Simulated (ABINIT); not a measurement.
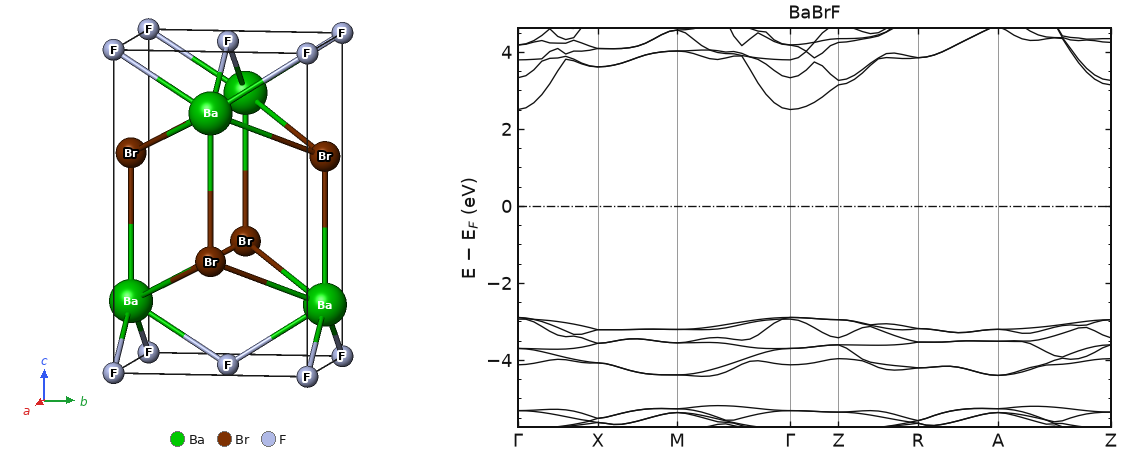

Band structure of BaBrF, space group P4/nmm (No. 129), 6 atoms in the cell (a = 4.508 Å, c = 7.441 Å (tetragonal axes)), beside the structure. Level of theory: r2SCAN, JTH PAW PBE v2.0, no spin polarisation, no spin-orbit coupling, 5×5×3 k mesh, 762 eV cutoff, Fermi-Dirac smearing of 0.05 eV; code ABINIT 10.8.3 (patched build). Energies are counted from the Fermi level. The path runs straight from each named point to the next.

The material is gapped. The gap along this path is 5.40 eV and direct: both edges lie at Γ. At Z the top valence band lies only 0.06 eV lower. Two bands meet at the valence-band top at Γ: it is doubly degenerate (spin aside). The next level lies only 0.04 eV lower. The direct gaps are 7.23 eV at M, 6.10 eV at Z and 7.03 eV at R.

This set's barium file shifts pressures by 1.5 GPa and gaps by 0.1 eV against other sets. The PAW data sets were made with another functional. Spin-orbit coupling is left out, which matters for Br. LDA, GGA and most meta-GGA functionals understate gaps.

The r2SCAN band structure behind this (6 atoms in its input) took 6.4 min of wall time on 4 MPI ranks of Arm Neoverse V2. Command: `mpirun --bind-to none -np 4 abinit run.abi > log 2>&1`. The host was shared with other jobs.
